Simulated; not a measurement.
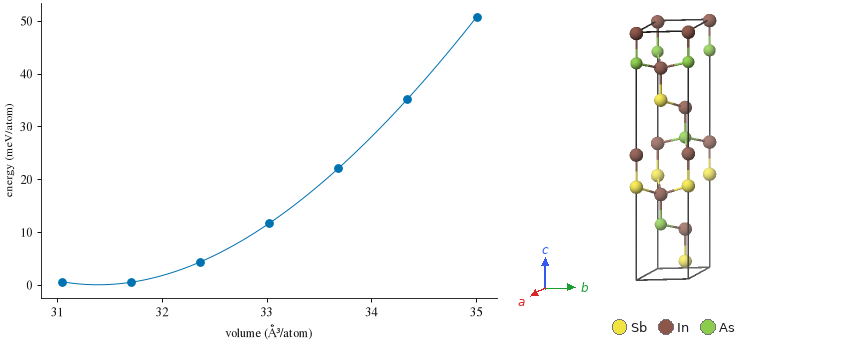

Plotted: energy against volume for In₂SbAs, space group R3m (No. 160). The conventional cell is drawn beside the plot.

Structure:
```yaml
crystal:
  lattice:
    - [2.26983, 1.31049, 7.40137]
    - [-2.26983, 1.31049, 7.40137]
    - [0.00000, -2.62098, 7.40137]
  atoms:
    - { symbol: Sb, position: [0.62469, 0.62469, 0.62469] }
    - { symbol: In, position: [0.49513, 0.49513, 0.49513] }
    - { symbol: In, position: [0.00491, 0.00491, 0.00491] }
    - { symbol: As, position: [0.12526, 0.12526, 0.12526] }
```

Method: plane-wave DFT, no spin polarisation; energies at scaled volumes of the given cell, shape and fractions fixed, counted from the fit's minimum, third-order Birch-Murnaghan fit. Level: PBEsol.

```tsv
setting	value
k mesh	7×7×7
occupations	Fermi–Dirac
smearing width	0.05 eV
potentials	built-in PAW
wave cutoff	420 eV
density cutoff	1680 eV
```

From this curve and the settings, what does the calculation give for the pressure at the same points?

The pressure falls from 0.55 GPa at volume 31.04 Å³/atom to −4.04 GPa at 35.01 Å³/atom, and changes sign near 31.40 Å³/atom.

```json
{"volume (Å³/atom)": "31.04", "pressure (GPa)": "0.55"}
{"volume (Å³/atom)": "31.70", "pressure (GPa)": "-0.47"}
{"volume (Å³/atom)": "32.36", "pressure (GPa)": "-1.37"}
{"volume (Å³/atom)": "33.02", "pressure (GPa)": "-2.17"}
{"volume (Å³/atom)": "33.68", "pressure (GPa)": "-2.87"}
{"volume (Å³/atom)": "34.34", "pressure (GPa)": "-3.49"}
{"volume (Å³/atom)": "35.01", "pressure (GPa)": "-4.04"}
```

Caveats: the atomic fractions, and in a volume scan the shape, are frozen while scaling, which makes layered, chain and framework solids too stiff.

Time and hardware: a run of the PBEsol equation of state behind this (4 atoms in its input) took 1.8 min (wall time) on one thread of Intel Xeon at 2.3 GHz. The host was shared with other jobs. The program was a development build.
